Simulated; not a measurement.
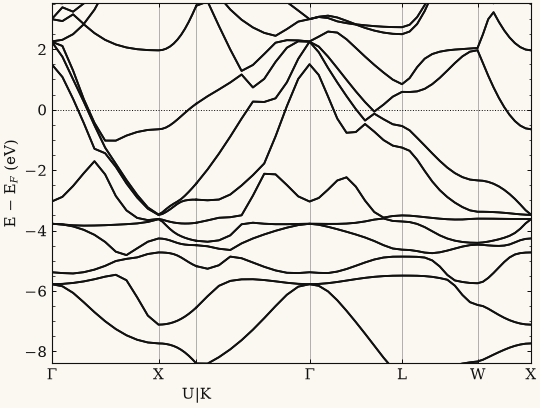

Band structure. Energies are counted from the Fermi level.

Q: Which of these calculations gave it?
A. Ba, space group Im-3m (No. 229), 1 atom in the cell, bcc type; r2SCAN+SOC
B. Sn2Pt, space group Fm-3m, 3 atoms in the cell, Sn2Pt type; PBE+SOC
C. NiCl2, space group C2/m (No. 12), 3 atoms in the cell, NiCl2 type; LDA

A: B. A metal: 6 spinor bands cross the Fermi level along this path (the two partners of a degenerate pair count as two). Bands cross the Fermi level on Γ–X, X–U, K–Γ, Γ–L and W–X, and not on L–W. At X the nearest levels lie 0.65 eV below and 1.96 eV above the Fermi level. A face-centred cubic lattice: the path Γ–X–U|K–Γ–L–W–X runs through the special points of its Brillouin zone.

Level of theory: DFT PBE, spin-orbit coupling, plane waves, PAW, 8×8×8 k mesh, 420 eV cutoff.

The cell is at 6 GPa in this functional.

Timing: 3 timed runs behind this took 13 to 53 s of wall time each, on 4 threads of various Arm Neoverse and Intel Xeon processors. The hosts were shared, so the times are rough. The program was a development build.
